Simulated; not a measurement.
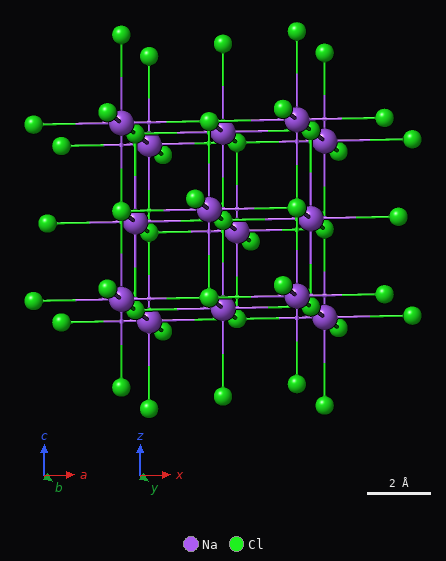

Solid NaCl (Fm-3m): the cell is strained equally along x and y and separately along z, with the atoms kept at their fractional coordinates. x, y and z are the Cartesian axes of the input. The picture shows the reference cell. A ball-and-stick model of the conventional cell (4 times the calculation's cell), seen along the b axis, with a slight tilt. Lengths and directions refer to the drawn axes.

Method: DFT PBE, scalar-relativistic, plane waves, PAW. (plane-wave cutoff 420 eV; k-point mesh 8 × 8 × 8; occupations gaussian; smearing width 0.05 eV; no spin polarisation). Energies (free energies at the smearing named) are counted from the cell as listed in its source, which wasn't relaxed.

Input
```yaml
crystal:
  lattice:
    - [0.0, 2.83175, 2.83175]
    - [2.83175, 0.0, 2.83175]
    - [2.83175, 2.83175, 0.0]
  atoms:
    - { symbol: Na, position: [0.0, 0.0, 0.0] }
    - { symbol: Cl, position: [0.5, 0.5, 0.5] }
basis:
  ecutwfc: 420
kpoints:
  mp_grid: { grid: [8, 8, 8] }
hamiltonian:
  xc: pbe
scf:
  occupations: { method: gaussian, width: 0.05 }
output:
  forces: true
  stress: true
  eigenvalues: true
  write_density: true
  write_potential: true
  elf: true
  volumetric_format: npy
```

Command:
```bash
dft run input.yaml --threads 1 --pin off --max-ram 2560MiB --backend cpu --events-out ev --progress --plain --runs-dir out
```

### Predict the energy profile on a grid with rows −0.080, −0.040, 0.000, 0.040, 0.080 and columns −0.080, −0.040, 0.000, 0.040, 0.080 (strain along x and y; strain along z).

Rows: strain along x and y; columns: strain along z; values in meV/atom.

```csv
,−0.080,−0.040,0.000,0.040,0.080
−0.080,153.9,111.8,90.7,82.9,82.9
−0.040,72.7,37.0,21.8,19.1,23.8
0.000,38.7,9.4,0.0,2.5,11.8
0.040,34.4,11.3,7.6,15.3,29.3
0.080,48.1,30.9,32.7,45.6,64.4
```

In pairs of (strain along x and y; strain along z): the lowest computed point lies at (0.000, 0.000) (0.0 meV/atom), the highest at (−0.080, −0.080) (153.9 meV/atom). The valley is tilted: raising the in-plane strain is made harder by raising the strain along z. Over the ranges scanned the energy rises more along the first axis, the in-plane strain. The pressure runs from −3.1 GPa at (0.080, 0.080) to 11.7 GPa at (−0.080, −0.080).

As a map, interpolated between the computed points (dots):

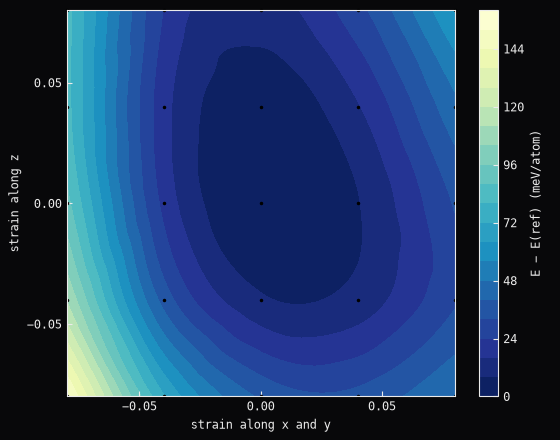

Time and hardware: 25 of the runs behind this (PBE single point; inputs of 2 atoms) took 0.98 to 2.3 s of wall time each (median 1.6 s), on one thread of Arm Neoverse V1 or Arm Neoverse V2. The hosts were shared with other jobs. The program was a development build.
